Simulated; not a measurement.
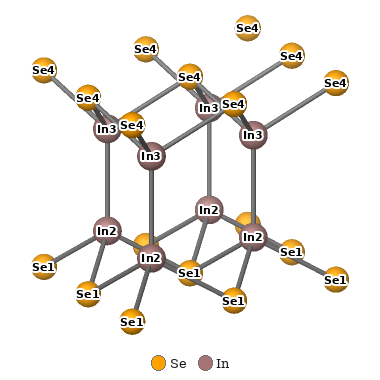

The system is a two-dimensional sheet of InSe (4 atoms in the cell); the picture shows the reference structure. The lattice constant and the thickness of a sheet are varied, nothing relaxed. Coordinates scanned: (1) lattice constant a of the sheet (both vectors scaled alike); (2) thickness: height of Se4 above Se1, all heights scaled alike. The grid has 7 × 7 points. Points are written as (first, second). All energies are given in meV/atom relative to the lowest grid point. Method: DFT PBE+D3(BJ), scalar-relativistic, plane waves, PAW. Settings: cutoff 420 eV, k-mesh 9×9×1, gaussian smearing 0.02 eV, no spin polarisation.

Its coordinates:

```xyz
4
Lattice="4.0270 0.0000 0.0000 -2.0135 3.4875 0.0000 0.0000 0.0000 36.7212" Properties=species:S:1:pos:R:3 pbc="T T T"
Se    0.0000    0.0000   15.6671
In    2.0135    1.1625   16.9627
In    2.0135    1.1625   19.7575
Se    0.0000    0.0000   21.0531
```

Range: lattice constant a of the sheet (both vectors scaled alike) from 3.825 to 4.228 Å; thickness: height of Se4 above Se1, all heights scaled alike from 5.035 to 5.736 Å.

**What will the energy surface look like?**

The lowest grid point is at (4.027 Å, 5.386 Å). It is the only kind of minimum in the scanned range. The highest grid point, (3.825 Å, 5.035 Å), lies 147 meV/atom above the lowest. Round the minimum the valley is somewhat tilted: raising the first coordinate shifts the best value of the second coordinate downwards (coupling k₁₂/√(k₁₁k₂₂) about 0.3).

```csv
"second ↓, first →",3.825,3.892,3.960,4.027,4.094,4.161,4.228
5.736,63,37,27,29,43,66,98
5.619,57,28,14,14,25,46,76
5.502,58,24,7,4,12,32,60
5.386,66,28,7,0,6,23,49
5.269,83,40,14,4,7,21,45
5.152,109,61,31,17,16,28,50
5.035,147,93,58,39,36,44,63
```

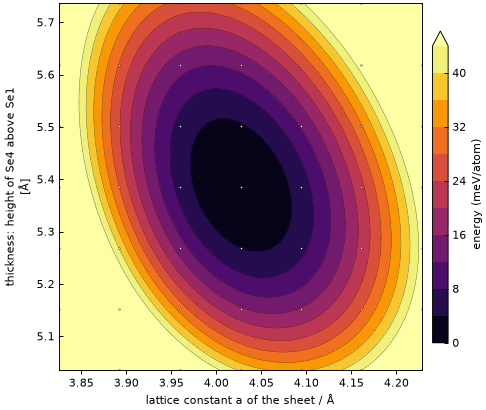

Drawn: filled contours, dots at the grid points, one colour for all values above the top of the scale. Between grid points the surface is interpolated.

Each point was launched as `dft run input.yaml --threads 2 --pin off --max-ram 6144MiB --backend cpu --events-out ev --progress --plain --runs-dir out`. The whole map (49 points run) took 4.8 min on 2 threads of Intel(R) Xeon(R) 6975P-C (Granite Rapids) (shared host).
